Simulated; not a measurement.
Cell and atoms:

```yaml
crystal:
  lattice:
    - [4.00100, 0.00000, 0.00000]
    - [-2.00050, 3.46497, 0.00000]
    - [0.00000, 0.00000, 26.35031]
  atoms:
    - { symbol: As, position: [0.00000, 0.00000, 0.33022] }
    - { symbol: Ga, position: [0.33333, 0.66667, 0.36121] }
    - { symbol: As, position: [0.33333, 0.66667, 0.45420] }
    - { symbol: Ga, position: [0.66666, 0.33333, 0.48559] }
    - { symbol: As, position: [0.66837, 0.33674, 0.57753] }
    - { symbol: Ga, position: [0.00231, 0.00462, 0.61060] }
    - { symbol: H, position: [0.00128, 0.00256, 0.66978] }
```

> Describe what this structure looks like.

The stoichiometry is Ga3As3H. Cell content 3 Ga, 3 As, 1 H; Z = 1. Each H atom is coordinated by one Ga at 1.56 Å. The contacts within bonding distance build Ga3As3H layers parallel to (001).

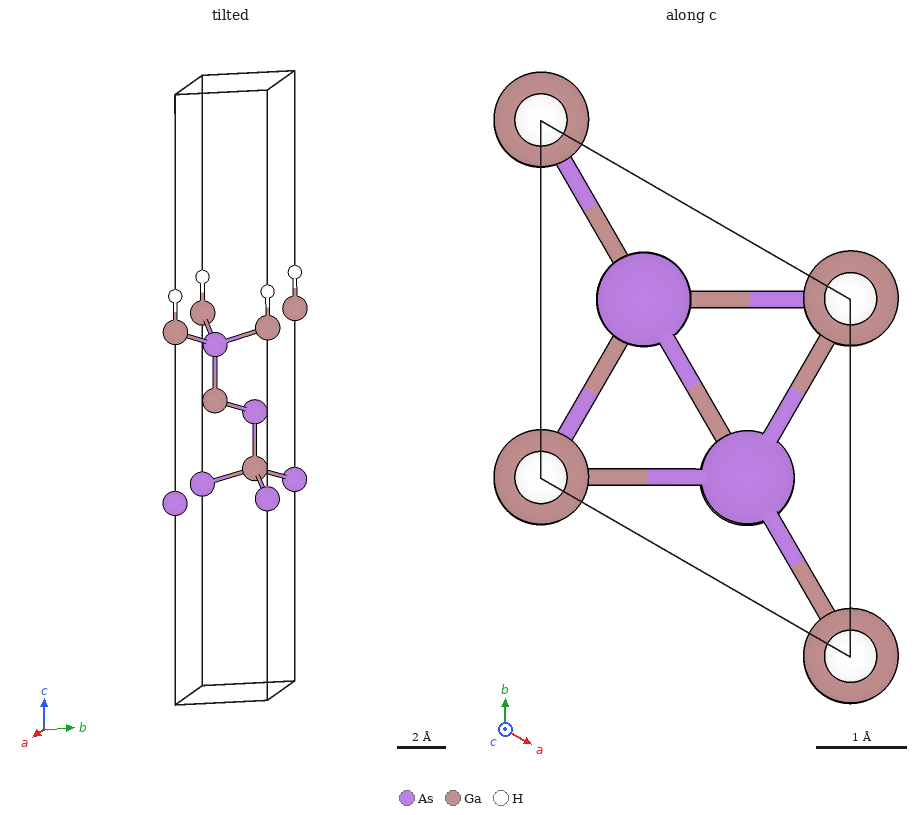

The crystal in a ball-and-stick representation, seen slightly off an axis and along the c axis. Atoms at the boundary of the simulation cell (the box) are drawn once for each face, edge or corner they touch.

It goes back to a structure based on an entry of the Crystallography Open Database, from which, or from its relaxed cell, a slab was cut and an adsorbate added. The atoms were relaxed in a fixed cell with the program, DFT PBEsol, scalar-relativistic, plane waves, PAW, but for three held in place.

Timing: the PBEsol relaxation behind this (7 atoms in its input) needed 12 min of wall time on 2 threads of Arm Neoverse V1, with a peak memory of 1 GiB. Launch command: `dft run input.yaml --threads 2 --pin off --max-ram 5120MiB --backend cpu --events-out ev --progress --plain --runs-dir out`. The host was shared with other jobs. The program was a development build.
